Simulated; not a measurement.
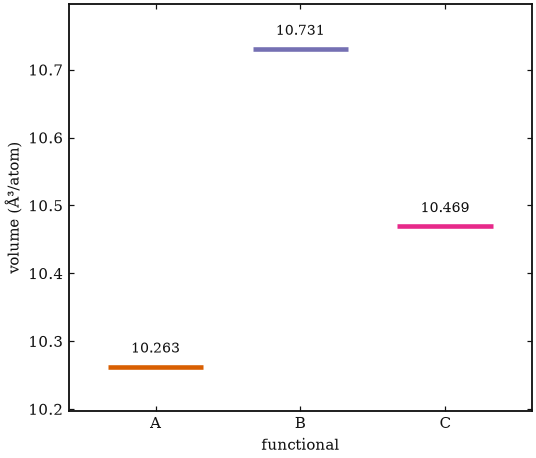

The figure shows the volume by functional for NbN, space group P6_3/mmc (No. 194). The labels are replaced by letters. In alphabetical order the cases are: LDA; PBE; PBE+D3(BJ).

Structure:
```xyz
4
Lattice="2.9670 0.0000 0.0000 -1.4835 2.5695 0.0000 0.0000 0.0000 5.5380" Properties=species:S:1:pos:R:3 pbc="T T T"
Nb    0.0000    1.7130    1.3845
Nb    1.4835    0.8565    4.1535
N     0.0000    0.0000    0.0000
N     0.0000    0.0000    2.7690
```

How it was computed, with an electronic-structure code: volume and cell lengths of one structure relaxed by several density functionals; plane waves with PAW datasets, Γ-centred k mesh. All runs: no spin polarisation.

- occupations: Gaussian
- smearing width: 0.1 eV

The space group named is that of the starting cell.

Question: Which letter stands for which functional?

Answer: A: LDA (10.3 Å³/atom); B: PBE (10.7 Å³/atom); C: PBE+D3(BJ) (10.5 Å³/atom).

Cost: 3 of the runs behind this (inputs of 4 atoms) took 62 to 72 s of wall time each, on one thread of Arm Neoverse V2 or Intel Xeon at 2.7 GHz. The hosts were shared, so the times are rough. The program was a development build.
